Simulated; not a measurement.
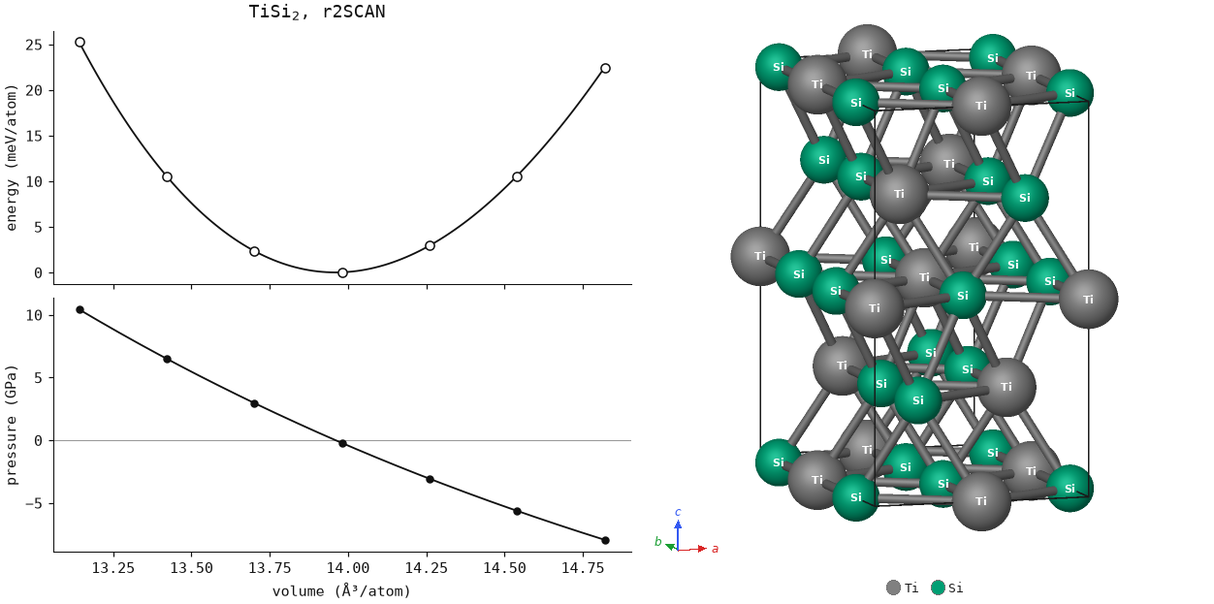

The picture above shows the energy and pressure against volume for TiSi₂, space group Fddd (No. 70). The conventional cell is drawn beside the plot.

Structure:
```xyz
6
Lattice="0.0000 4.1175 4.2629 2.3895 0.0000 4.2629 2.3895 4.1175 0.0000" Properties=species:S:1:pos:R:3 pbc="T T T"
Ti    3.5843    6.1763    6.3943
Ti    2.3895    4.1175    4.2629
Si    1.1948    3.3975    2.1314
Si    1.1948    0.7200    2.1314
Si    2.3895    1.3387    4.2629
Si    2.3895    6.8963    4.2629
```

Method: plane-wave DFT, no spin polarisation; energies at scaled volumes of the given cell, shape and fractions fixed, counted from the fit's minimum, third-order Birch-Murnaghan fit. Level: r2SCAN.

k mesh 7×7×7; occupations Fermi–Dirac; smearing width 0.05 eV; potentials built-in PAW; wave cutoff 500 eV; density cutoff 2000 eV.

Q: Give the fitted equation-of-state parameters.

A: A third-order Birch–Murnaghan fit gives V0 = 13.96 Å³/atom, B0 = 151 GPa and B′ = 4.3.

Q: What does the pressure do across the range?

A: It falls from 10.42 GPa at volume 13.14 Å³/atom to −7.94 GPa at 14.82 Å³/atom, and changes sign near 13.96 Å³/atom.

Limits of the calculation: the atomic fractions, and in a volume scan the shape, are frozen while scaling, which makes layered, chain and framework solids too stiff.

Run time: a run of the r2SCAN equation of state behind this (6 atoms in its input) took 95 s (wall time) on one thread of Intel Xeon at 2.3 GHz. The host was shared, and the program was a development build.
